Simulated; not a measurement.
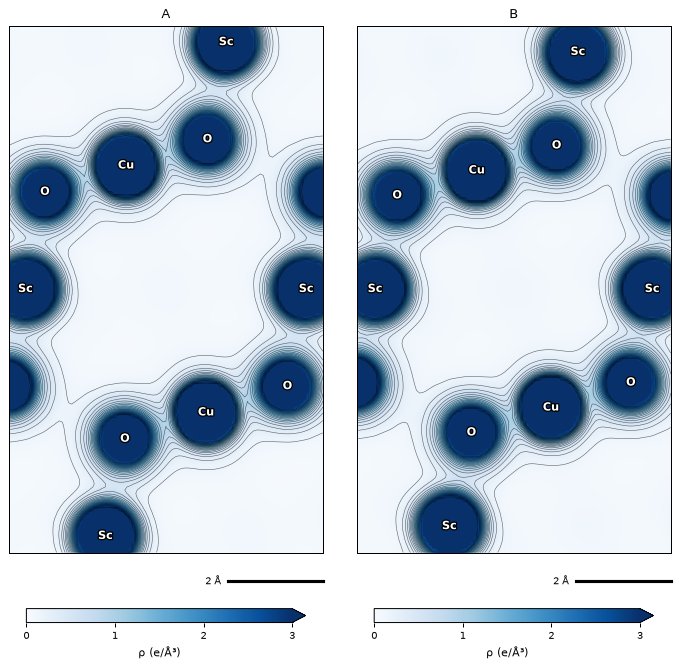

ScCuO₂. The valence electron density of two cells that differ in size and shape, on the (101̄) plane of each (indices in the axes of the calculation cell), at one length scale and on one colour scale: A has 12.3 Å³ an atom and B 11.2.

Space group R-3m; computed without spin polarisation.

Theory: DFT r2SCAN, scalar-relativistic, plane waves, PAW.

What changes from the larger cell to the smaller?

Answer. From the larger cell to the smaller, the shortest Sc–O contact goes from 2.10 to 2.03 Å, and the density at its midpoint from 0.5 to 0.58 e/Å³; Cu–O goes from 1.81 to 1.77 Å, and the density at its midpoint from 0.9 to 1 e/Å³; the pressure goes from 4.6 to 23 GPa; the Kohn–Sham gap goes from 2.4 eV to 2.3 eV.

Timing: of two timed runs behind this (r2SCAN fixed-volume relaxation), the shorter needed 91 s of wall time and the longer 95 s, on one thread of Intel Xeon Platinum 8488C (Sapphire Rapids). Shared hosts; development build.
